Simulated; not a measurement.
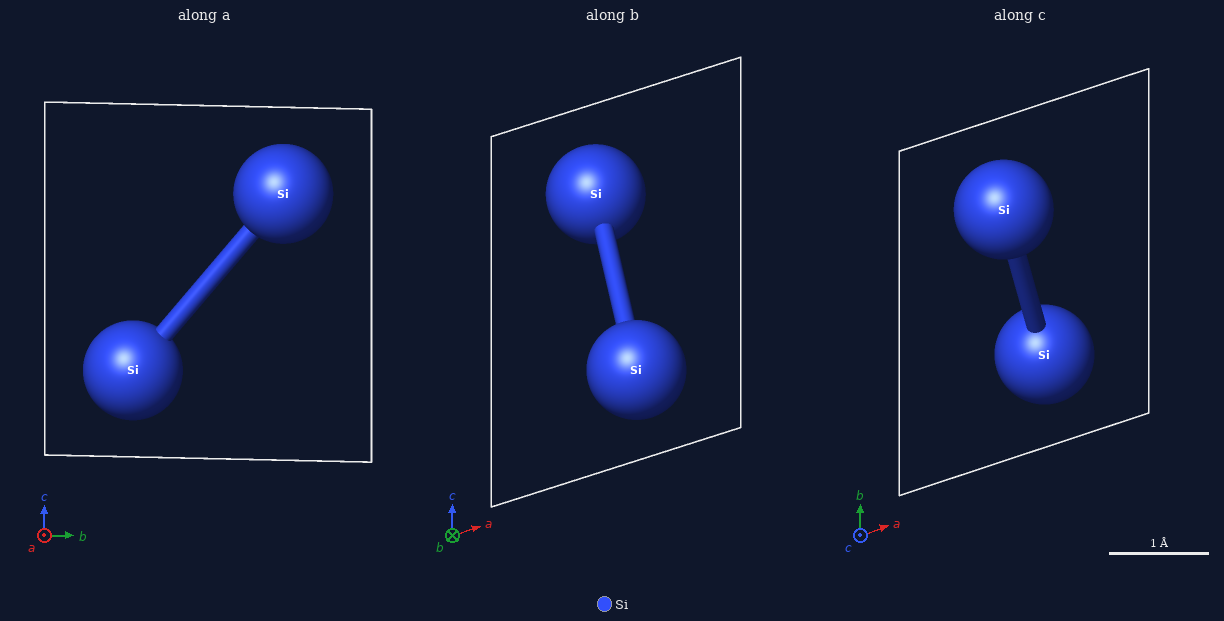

Crystal structure, ball-and-stick style, seen along the a axis, along the b axis and along the c axis. The lines enclose the conventional unit cell; boundary atoms appear with their images.

Edges and angles: a = 2.81 Å, b = 3.51 Å, c = 3.78 Å, α = 85.34°, β = 71.78°, γ = 71.15°.

Determine the atoms per cell.

2 (silicon), counting shared atoms by their share.

Which of the 230 space groups is it?

P-1 (No. 2), with Si on 2i.

Starting structure: a structure listed in the Materials Project. The cell was then strained or its atoms displaced on purpose. It was run through an electronic-structure code as a DFT input.

At this level of theory the cell isn't at rest (stretched, at -9 GPa), so its distances can differ from those at equilibrium, the more so the softer the solid.

The LDA single point behind this (2 atoms in its input) took 43 s of wall time on one thread of Intel Xeon at 2.5 GHz (Skylake/Cascade Lake), with a peak memory of 0.69 GiB. The host was shared, so the time is rough. The program was a development build.
